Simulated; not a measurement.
System: Al₂Ru, space group Fddd (No. 70).

Starting cell:
```
CELL_PARAMETERS angstrom
0.00000 3.98765 4.38508
2.35057 0.00000 4.38508
2.35057 3.98765 0.00000
ATOMIC_POSITIONS crystal
Al 0.07895 0.42105 0.07895
Al 0.42105 0.07895 0.42105
Al 0.17105 0.82895 0.17105
Al 0.82895 0.17105 0.82895
Ru 0.75000 0.75000 0.75000
Ru 0.50000 0.50000 0.50000
```

Calculation: one atom of a crystal moved along a line, all else fixed, by plane-wave density functional theory with PAW datasets, free energies less that of the undisturbed cell, pressure positive in compression; scalar-relativistic. Level: PBEsol, no spin polarisation.

- wave cutoff: 420 eV
- k mesh: 10×10×10
- occupations: Gaussian
- smearing width: 0.03 eV
- k shift: (0, 0, 0) (mesh steps)
- start: relaxed
- moved atom: 1
- direction: (0.458, −0.2454, −0.8544) (Cartesian unit vector)

Describe the result: the energy change, force along the direction (sum over moved atoms), pressure and gap on the k mesh against displacement. The displacement takes the values −0.1000, −0.0333, 0.0000, 0.0667 Å.

The energy rises on both sides of the starting structure, which is therefore the lowest of these points. The energy change is 0.0521 eV/cell at displacement −0.1000 Å and 0.0236 eV/cell at 0.0667 Å; the lowest computed point is at displacement 0.0000 Å (0.0000 eV/cell). The force along the direction (sum over moved atoms) falls from 1.04 eV/Å at displacement −0.1000 Å to −0.71 eV/Å at 0.0667 Å, and changes sign near 0.000 Å. The pressure goes from 0.227 GPa at displacement −0.1000 Å to 0.178 GPa at 0.0667 Å, not monotonically, with a low of 0.004 GPa at 0.0000 Å. The gap on the k mesh stays open and runs from 0.096 eV at displacement −0.1000 Å to 0.071 eV at 0.0667 Å.

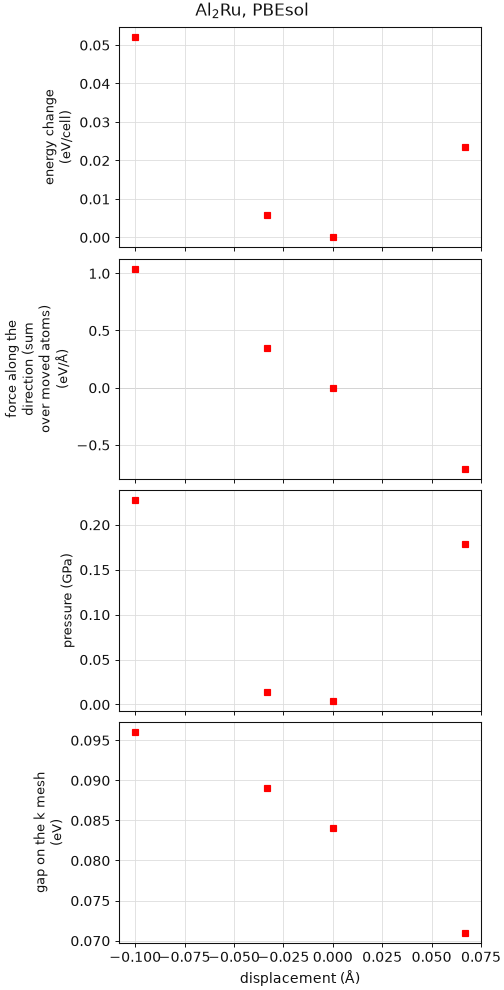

Cost: 4 of the runs behind this (PBEsol single point; inputs of 6 atoms) took 17 to 91 s of wall time each, on one thread of Arm Neoverse V2. Launch command: `dft run input.yaml --threads 1 --pin off --max-ram 2560MiB --backend cpu --events-out ev --progress --plain --runs-dir out`. The hosts were shared with other jobs. The program was a development build.
